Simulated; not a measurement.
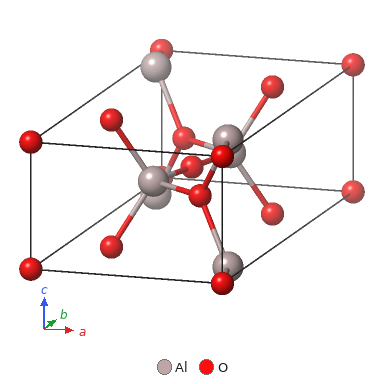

System: Al₂O₃, space group Pnnm (No. 58). The picture shows the cell.

The given structure:
```xyz
10
Lattice="4.5926 0.0000 0.0000 0.0000 9.5731 0.0000 0.0000 0.0000 2.9746" Properties=species:S:1:pos:R:3 pbc="T T T"
Al    1.9008    3.1687    1.4873
Al    2.6918    6.4044    1.4873
Al    4.1971    1.6179    0.0000
Al    0.3955    7.9553    0.0000
O     3.3597    2.1318    1.4873
O     0.0000    0.0000    0.0000
O     3.5291    6.9184    0.0000
O     1.0634    2.6548    0.0000
O     1.2329    7.4413    1.4873
O     2.2963    4.7866    1.4873
```

Method: all atoms of one element of a crystal moved along a line, all else fixed, by plane-wave density functional theory with PAW datasets, free energies less that of the undisturbed cell; scalar-relativistic. Level: LDA, no spin polarisation.

wave cutoff 420 eV; k mesh 6×4×8; occupations Gaussian; smearing width 0.05 eV; k shift (0, 0, 0) (mesh steps); start relaxed; moved element O; direction (0.4698, −0.2883, −0.8344) (Cartesian unit vector).

The points at displacement −0.075, −0.025, 0.05 and 0.1 follow from computed ones by symmetry.

Describe the result: the energy change and force along the direction (sum over moved atoms) against displacement. The displacement takes the values −0.1000, −0.0750, −0.0500, −0.0250, 0.0000, 0.0125, 0.0250, 0.0375, 0.0500, 0.0625, 0.0750, 0.0875, 0.1000 Å.

The energy rises on both sides of the starting structure, which is therefore a minimum along this path. The energy change is 0.3668 eV/cell at displacement −0.1000 Å and 0.3668 eV/cell at 0.1000 Å; the lowest computed point is at displacement 0.0000 Å (0.0000 eV/cell). The force along the direction (sum over moved atoms) falls from 7.4 eV/Å at displacement −0.1000 Å to −7.4 eV/Å at 0.1000 Å, and changes sign near 0.000 Å. The harmonic force constant k (E = k x²/2 near the start) is 72.6 eV/Å².

```json
{"displacement (Å)": "-0.1000", "energy change (eV/cell)": "0.3668", "force along the direction (sum over moved atoms) (eV/Å)": "7.4"}
{"displacement (Å)": "-0.0750", "energy change (eV/cell)": "0.2054", "force along the direction (sum over moved atoms) (eV/Å)": "5.5"}
{"displacement (Å)": "-0.0500", "energy change (eV/cell)": "0.0910", "force along the direction (sum over moved atoms) (eV/Å)": "3.6"}
{"displacement (Å)": "-0.0250", "energy change (eV/cell)": "0.0227", "force along the direction (sum over moved atoms) (eV/Å)": "1.8"}
{"displacement (Å)": "0.0000", "energy change (eV/cell)": "0.0000", "force along the direction (sum over moved atoms) (eV/Å)": "0.0"}
{"displacement (Å)": "0.0125", "energy change (eV/cell)": "0.0057", "force along the direction (sum over moved atoms) (eV/Å)": "-0.9"}
{"displacement (Å)": "0.0250", "energy change (eV/cell)": "0.0227", "force along the direction (sum over moved atoms) (eV/Å)": "-1.8"}
{"displacement (Å)": "0.0375", "energy change (eV/cell)": "0.0511", "force along the direction (sum over moved atoms) (eV/Å)": "-2.7"}
{"displacement (Å)": "0.0500", "energy change (eV/cell)": "0.0910", "force along the direction (sum over moved atoms) (eV/Å)": "-3.6"}
{"displacement (Å)": "0.0625", "energy change (eV/cell)": "0.1424", "force along the direction (sum over moved atoms) (eV/Å)": "-4.6"}
{"displacement (Å)": "0.0750", "energy change (eV/cell)": "0.2054", "force along the direction (sum over moved atoms) (eV/Å)": "-5.5"}
{"displacement (Å)": "0.0875", "energy change (eV/cell)": "0.2802", "force along the direction (sum over moved atoms) (eV/Å)": "-6.5"}
{"displacement (Å)": "0.1000", "energy change (eV/cell)": "0.3668", "force along the direction (sum over moved atoms) (eV/Å)": "-7.4"}
```

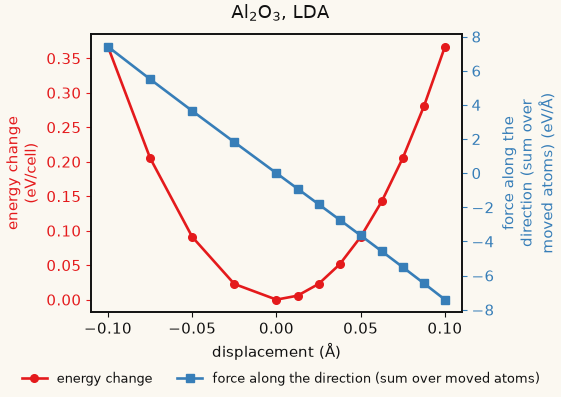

Run times: 9 of the runs behind this (LDA single point; inputs of 10 atoms) took 2 to 5.5 s of wall time each (median 5.4 s), on 2 threads of AMD EPYC 9R45 (Zen 5). Launch command: `dft run input.yaml --threads 2 --pin off --max-ram 5120MiB --backend cpu --events-out ev --progress --plain --runs-dir out`. The hosts were shared, so the times are rough. The program was a development build.
